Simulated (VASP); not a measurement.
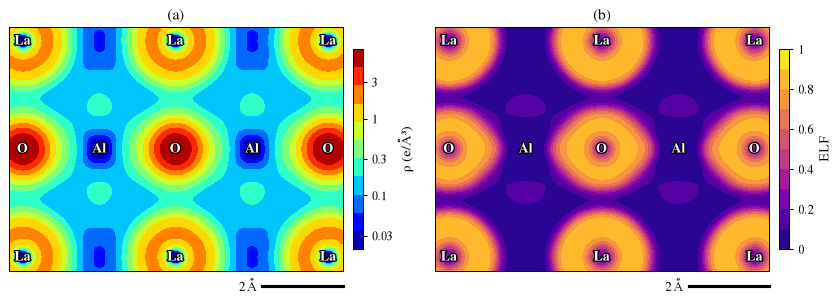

Figure 1: LaAlO₃. (a) valence pseudo-density; (b) electron localisation function on the (11̄0) plane of the conventional cell.

Space group Pm-3m; computed pressure about 3 GPa in this cell.

Theory: VASP Kohn-Sham DFT of a periodic cell, RPBE, VASP PAW PBE potentials, materialsproject (VASP 6.6.1).

Core electrons are frozen (PAW), so the fields are smoothed inside the atomic spheres.

```
CELL_PARAMETERS angstrom
3.81593 0.00000 0.00000
0.00000 3.81593 0.00000
0.00000 0.00000 3.81593
ATOMIC_POSITIONS crystal
La 0.50000 0.50000 0.50000
Al 0.00000 0.00000 0.00000
O 0.00000 0.00000 0.50000
O 0.50000 0.00000 0.00000
O 0.00000 0.50000 0.00000
```

Interpret the plot.

- The section cuts through La, Al and O sites.
- Al–O (1.91 Å): ρ is about 0.56 e/Å³ halfway; the ELF peaks at about 0.85 in the valence shell of O, 0.7 Å from its nucleus, and is about 0.75 at the midpoint.
- La–O (2.70 Å): the density is about 0.25 e/Å³ at the midpoint; the ELF is about 0.15 at the midpoint: a closed-shell, largely ionic contact.
- Between the atoms the lowest density in this plane is 0.06 e/Å³.
- The features right at La lie inside the PAW spheres, where the map follows smoothed inner orbitals and isn't to be read closely.

Metal or insulator at this level of theory?

It is gapped, with a Kohn–Sham gap of 3.6 eV on the k-point mesh (the band edges may lie off the mesh, which would make the gap smaller).

The RPBE single point behind this (5 atoms in its input) took 12 s on one MPI rank of Intel Xeon 6975P-C (Granite Rapids). The host was shared, so the time is rough.
